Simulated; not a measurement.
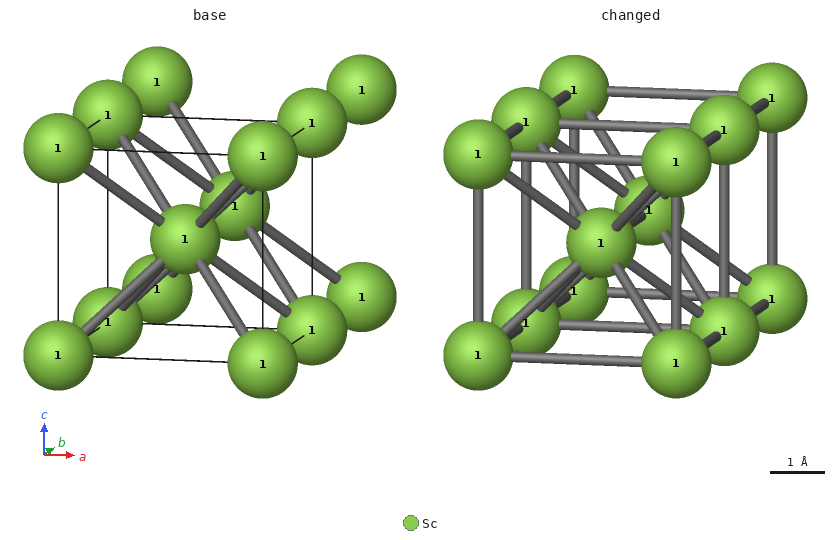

Left: a symmetric starting cell of Sc (made from another compound by putting Sc in place of Al). Right: the same structure after one change, at the same scale. A ball-and-stick model of the conventional cell (2 times the calculation's cell), repeated 1 × 2 × 1 with one cell outlined, seen slightly off an axis. Lengths and directions refer to the drawn axes.

These are results of DFT PBEsol, scalar-relativistic, plane waves, PAW, not measurements. Settings: plane-wave cutoff 420 eV; k-point mesh 16 × 16 × 16; occupations gaussian; smearing width 0.1 eV; no spin polarisation.

> What was changed?

All lengths are scaled by −3.1 % (volume −8.9 %), the atoms keeping their fractional coordinates. No relaxation follows. The starting cell wasn't computed here and needn't be at equilibrium, so the pressure needn't be due to the change alone.

> What does the change do?

The pressure is −7.1 GPa (not all of it need come from the change, since the unchanged cell can be under pressure at this level too). All forces vanish by symmetry. Some distances before and after: Sc–Sc 3.956 → 3.834 Å, Sc–Sc 3.426 → 3.321 Å. The space group stays Im-3m (No. 229).

Timing: the PBEsol single point behind this took 1.6 s of wall time on one thread (processor not recorded). The program was a development build.
